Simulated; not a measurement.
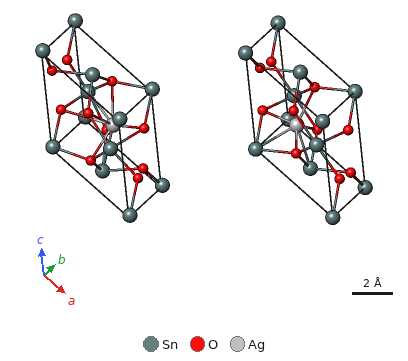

Two geometries of a defect cell of composition AgSn$_{4}$O$_{8}$ (cell charge +1), drawn at one scale. One is the start of a relaxation, the other its converged end. Style: ball-and-stick. Shown: the cell of the calculation, slightly off an axis.

Computed with DFT PBE, scalar-relativistic, plane waves, PAW. Set-up: plane-wave cutoff 420 eV; k-point mesh 3 × 3 × 3; occupations gaussian; smearing width 0.02 eV; no spin polarisation; atoms relaxed in a fixed cell; force threshold 0.02 eV/Å; at most 60 steps.

Q: Which of the two is the end point?

A: The left one is the relaxed one. Case: Ag interstitial, charge +1, atoms relaxed. The atom that moves furthest is the Ag atom (1.10 Å along [2 1 1]). Largest moves by element: Ag 1.10 Å, O 0.45 Å, Sn 0.31 Å. The cell doesn't change. Near-neighbour distances that change, for instance: Ag–O 2.686 → 3.654 Å, Ag–O 1.874 → 2.778 Å, Ag–O 3.087 → 2.212 Å, Ag–Sn 1.927 → 2.761 Å. Bond angles that change, for instance: Sn–Ag–O 173.2° → 116.4°, Sn–O–Ag 145.5° → 99.8°, Sn–O–Ag 111.6° → 78.0°. After 8 accepted moves (9 points after the start) the energy has fallen by 10.611 eV per cell of the calculation. The largest force component goes from 24 to 0.012 eV/Å. 1 step only repeated the SCF at the same geometry. Cost: 46 s on 4 threads of Intel(R) Xeon(R) Platinum 8488C (Sapphire Rapids), with other jobs on the host, peak memory 0.71 GiB.

Limits of the set-up: the periodic images lie only 5.8 Å apart, so the values are limited by the cell's size; the cell is charged, on a uniform background, and energies carry no finite-size correction.
